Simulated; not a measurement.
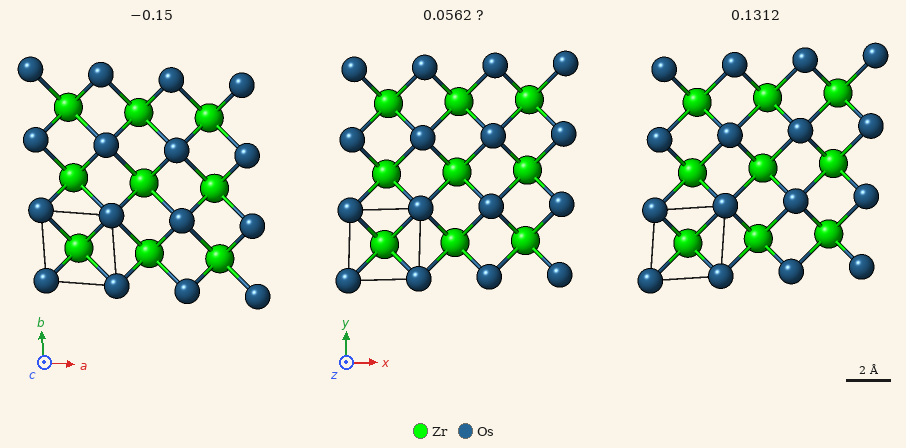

Solid ZrOs (Pm-3m): the cell is strained in shear in the xy plane, with the atoms kept at their fractional coordinates. x, y and z are the Cartesian axes of the input. A ball-and-stick model of the cell of the calculation, repeated 3 × 3 × 2 with one cell outlined, seen along the c axis.

These are results of an electronic-structure code, DFT PBEsol, scalar-relativistic, plane waves, PAW, not measurements. Set-up: plane-wave cutoff 420 eV; k-point mesh 14 × 14 × 14; occupations gaussian; smearing width 0.15 eV; no spin polarisation. Energies (free energies at the smearing named) are counted from the cell as listed in its source, which wasn't relaxed.

```json
{"engineering shear strain": "−0.1500", "ΔE (meV/atom)": "114.4"}
{"engineering shear strain": "−0.0750", "ΔE (meV/atom)": "27.7"}
{"engineering shear strain": "0.0000", "ΔE (meV/atom)": "0.0"}
{"engineering shear strain": "0.0187", "ΔE (meV/atom)": "1.7"}
{"engineering shear strain": "0.0375", "ΔE (meV/atom)": "6.8"}
{"engineering shear strain": "0.0562", "ΔE (meV/atom)": "?"}
{"engineering shear strain": "0.0937", "ΔE (meV/atom)": "43.5"}
{"engineering shear strain": "0.1125", "ΔE (meV/atom)": "63.2"}
{"engineering shear strain": "0.1312", "ΔE (meV/atom)": "86.7"}
```

Q: Fill in the missing row.

A: A straight line between the two neighbours gives 19.0 meV/atom. A cubic through the four nearest rows (0.0187, 0.0375, 0.0937, 0.1125) gives, with Lagrange weights, (−0.2985)(1.7) + (0.9991)(6.8) + (0.4982)(43.5) + (−0.1988)(63.2) = 15.4 meV/atom. The calculation gives 15.4 meV/atom, so the cubic is right to the digits shown and the straight line 3.6 meV/atom too high, as the curve bends upwards here.

The whole profile:

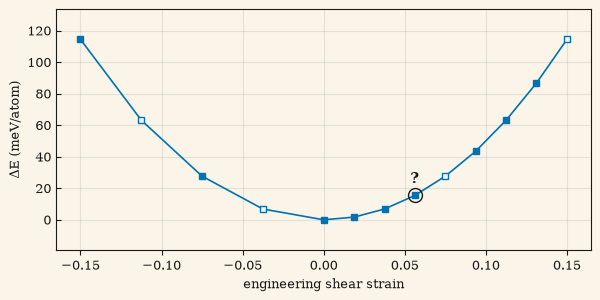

Time and hardware: 9 of the runs behind this (PBEsol single point; inputs of 2 atoms) took 5.6 to 20 s of wall time each (median 14 s), on one thread of Arm Neoverse V1. Launch command: `dft run input.yaml --threads 1 --pin off --max-ram 2560MiB --backend cpu --events-out ev --progress --plain --runs-dir out`. The hosts were shared, and the program was a development build.
